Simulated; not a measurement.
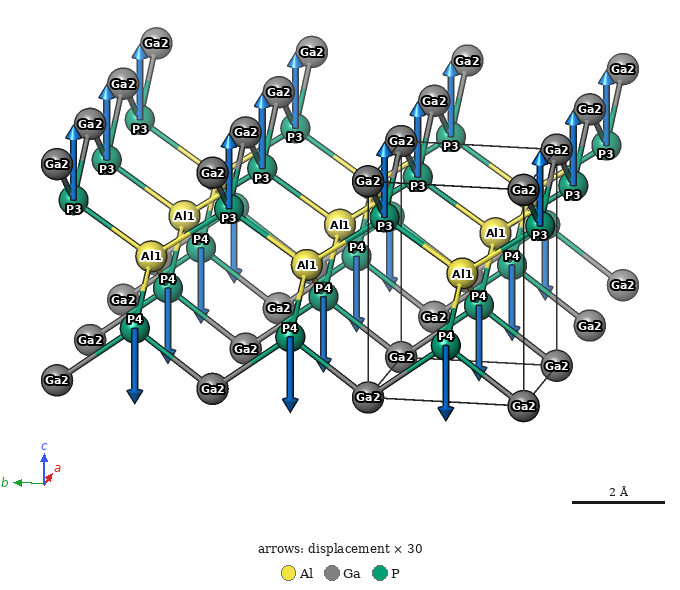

A relaxation of a crystal of AlGaP2 (a generated structure, set up in P-4m2) (coarse preliminary run). The starting structure is drawn; blue arrows show the displacements (the part carried along by the change of the cell is left out), 30 times their true length.

The picture is a ball-and-stick view of the cell of the calculation, repeated 3 × 3 × 1 with one cell outlined, seen from a free direction.

Case: N → P on all its sites, cell and atoms relaxed.

Theory: DFT LDA, scalar-relativistic, plane waves, PAW. (plane-wave cutoff 420 eV; k-point mesh 6 × 6 × 4; occupations gaussian; smearing width 0.1 eV; no spin polarisation; cell and atoms relaxed; force threshold 0.05 eV/Å; at most 60 steps)

### Which element moves most?

Phosphorus: up to 0.058 Å, against 0.000 Å for aluminium.

### What did the optimiser do to the structure, and how much energy did it gain?

The largest moves relative to the cell, 0.058 Å, are those of P3 and P4. P4 goes along −c. Al and Ga stay in place. Cell: a = b 3.480 → 3.831 Å (+10.1 %), c 4.898 → 5.403 Å (+10.3 %). Volume +33.7 %. Some distances before and after: Al1–P3 2.100 → 2.346 Å, Ga2–P3 2.156 → 2.342 Å. Among the angles between lasting bonds that change: P3–Al1–P3 111.9° → 109.5°, Al1–P3–Al1 111.9° → 109.5°, Ga2–P3–Ga2 107.6° → 109.8°. The space group stays P-4m2 (No. 115). After 5 accepted moves (7 points after the start) the energy has fallen by 604 meV per atom. The largest force component goes from 1.4 to 0.00066 eV/Å. The pressure goes from 48.15 to 0.05 GPa. At 2 points the geometry stayed and the basis and grid were re-selected for the new cell (energy shift of 9.5 meV per atom at most each time). Cost: 34 s on 1 thread of Arm Neoverse V1 (shared host), peak memory 0.36 GiB.
